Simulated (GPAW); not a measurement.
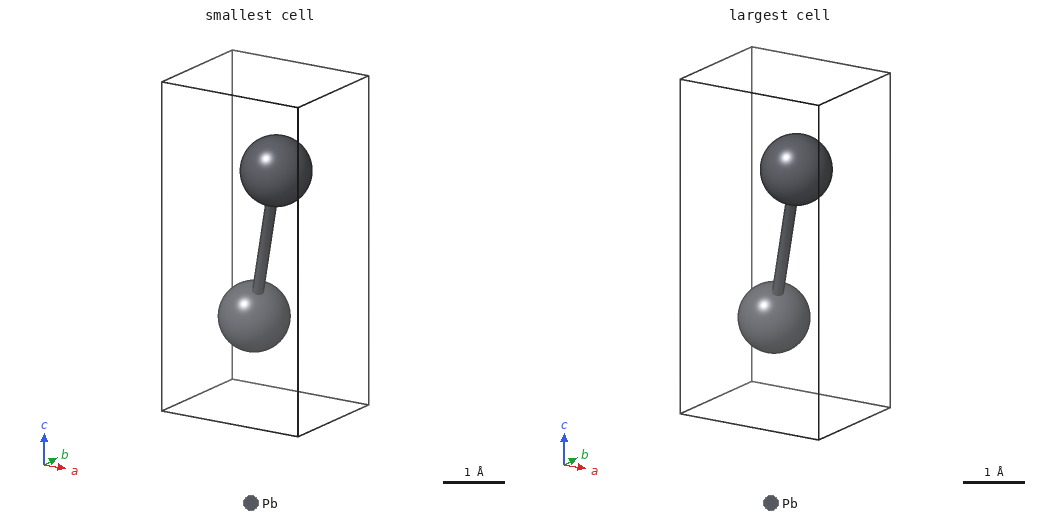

Pb, hexagonal close-packed (Mg type), space group P6₃/mmc (No. 194), relaxed (cell and atoms, zero pressure) with five choices of dispersion term on top of PBEsol; the smallest and the largest of the relaxed conventional cells are drawn to one scale (sticks follow a distance rule). The start was a structure as deposited in the Crystallography Open Database. This isn't the form of Pb at room conditions, which is fcc.

Alike in all runs: GPAW 26.7.0; functional PBEsol; potentials PAW data sets generated in the run's folder for this functional; cutoff 600 eV; k mesh 7 × 7 × 4 on the run's cell of 2 atoms; occupations fermi-dirac, width 0.05 eV; no spin polarisation; no spin-orbit coupling. All runs are metallic.

```tsv
level	volume (Å³/atom)	a (Å)	c (Å)
none	29.59	3.506	5.560
D3	28.83	3.475	5.514
D4	28.79	3.472	5.514
D3(BJ)-ATM	28.27	3.453	5.477
D3(BJ)	?	?	?
```

**What does D3(BJ) give?**

Volume 28.14 Å³/atom; a 3.447 Å; c 5.469 Å. That is the smallest volume of all.

**Order the levels by the relaxed volume, smallest first.**

D3(BJ) (28.14 Å³/atom), D3(BJ)-ATM (28.27 Å³/atom), D4 (28.79 Å³/atom), D3 (28.83 Å³/atom), none (29.59 Å³/atom). Rows within a few tenths of a per cent can't be told apart.

Caveat: later steps reuse the first step's grids; pairwise dispersion terms can overbind metals strongly; spin-orbit coupling is left out, which matters for Pb, in volumes and forces too.

Run times: 5 timed runs behind this (inputs of 2 atoms) took 62 to 89 s of wall time each (median 63 s), on one thread of Arm Neoverse V2. Among them: PBEsol+D3 cell relaxation, 62 s; PBEsol cell relaxation, 62 s; PBEsol+D4 cell relaxation, 63 s; PBEsol+D3(BJ) cell relaxation, 87 s. This isn't a like-for-like benchmark. The hosts were shared with other jobs, which can slow a run.
